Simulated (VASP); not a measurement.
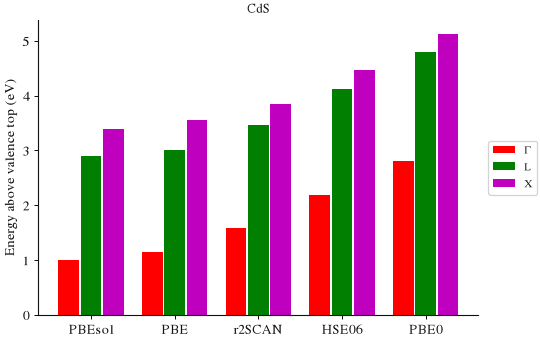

Lowest conduction level at each named k point, counted from the valence-band top at Γ, by several methods on one cell of zincblende CdS, space group F-43m, 2 atoms in the primitive cell; cubic a = 5.835 Å. All runs are without spin-orbit coupling and carry no moments.

| method | program | Γ (eV) | L (eV) | X (eV) |
| --- | --- | --- | --- | --- |
| PBEsol | VASP | 1.00 | 2.89 | 3.40 |
| PBE | VASP | 1.15 | 3.01 | 3.56 |
| r2SCAN | VASP | 1.59 | 3.47 | 3.84 |
| HSE06 | VASP | 2.18 | 4.13 | 4.47 |
| PBE0 | VASP | 2.80 | 4.80 | 5.12 |

What does G0W0@PBE give? It was run as: PBE, VASP PAW PBE potentials, release 64 (Cd_GW, S_GW), 4×4×4 k mesh, 500 eV cutoff, Gaussian smearing of 0.01 eV (VASP), G0W0 with GW iterations 1, cutoff of the response function 150 eV, frequency points 48 and empty bands 185.

It starts from PBE, whose row gives 1.15 eV at Γ. G0W0@PBE gives 1.93 eV at Γ, 3.92 eV at L and 4.26 eV at X, which is +0.78 eV from PBE at Γ.

Does G0W0@PBE shift these levels rigidly from PBE?

The shifts are +0.78 eV at Γ, +0.91 eV at L and +0.70 eV at X, and at points that aren't plotted +0.81 eV (W): over the named points that both runs hold, a spread of 0.21 eV on a mean of 0.80 eV, so one shift describes them only roughly. Over all 8 corrected points, named or not, the shifts from that run's own start go from +0.72 to +1.05 eV.

How do the methods rank at Γ?

From low to high: PBEsol 1.00, PBE 1.15, r2SCAN 1.59, G0W0@PBE 1.93, HSE06 2.18, PBE0 2.80 eV.

Settings. PBEsol: VASP PAW PBE potentials, release 64 (Cd, S), 8×8×8 k mesh, 600 eV cutoff, Gaussian smearing of 0.03 eV (VASP 6.6.1). PBE: VASP PAW PBE potentials, release 64 (Cd, S), 8×8×8 k mesh, 520 eV cutoff, Gaussian smearing of 0.03 eV (VASP 6.6.1). r2SCAN: VASP PAW PBE potentials, release 64 (Cd, S), 8×8×8 k mesh, 520 eV cutoff, Gaussian smearing of 0.03 eV (VASP). HSE06: VASP PAW PBE potentials, release 64 (Cd, S), 8×8×8 k mesh, 520 eV cutoff, Gaussian smearing of 0.03 eV (VASP). PBE0: VASP PAW PBE potentials, release 64 (Cd, S), 8×8×8 k mesh, 520 eV cutoff, Gaussian smearing of 0.03 eV (VASP 6.6.1).

These are six of the 8 methods that were run on this cell. The usual form of CdS is wurtzite, though both occur. PBEsol, r2SCAN, HSE06 and PBE0: the PAW data sets were made with another functional. LDA, GGA and most meta-GGA functionals understate gaps. G0W0@PBE: the k mesh is coarse, so the values aren't converged. G0W0@PBE: bands, screening cutoff and mesh are small and nothing is extrapolated, so the quasiparticle values aren't converged. The GW values are at finite bands, cutoffs and mesh, short of the basis limit.

Cost: 6 timed runs behind this (inputs of 2 atoms) took 16 s to 17 min of wall time each (median 1.9 min), on 1 to 8 MPI ranks of Intel Xeon 6975P-C (Granite Rapids) or Intel Xeon Platinum 8488C (Sapphire Rapids). For example: PBEsol cell relaxation, 16 s on one MPI rank; PBE band structure, 44 s on one MPI rank; r2SCAN band structure, 2.7 min on one MPI rank; PBE0 band structure, 16 min on 8 MPI ranks; HSE06 band structure, 17 min on 8 MPI ranks. Launch command of the longest: `mpirun -np 8 vasp_std > vasp.out`. This isn't a like-for-like benchmark. The hosts were shared with other jobs, which can slow a run.
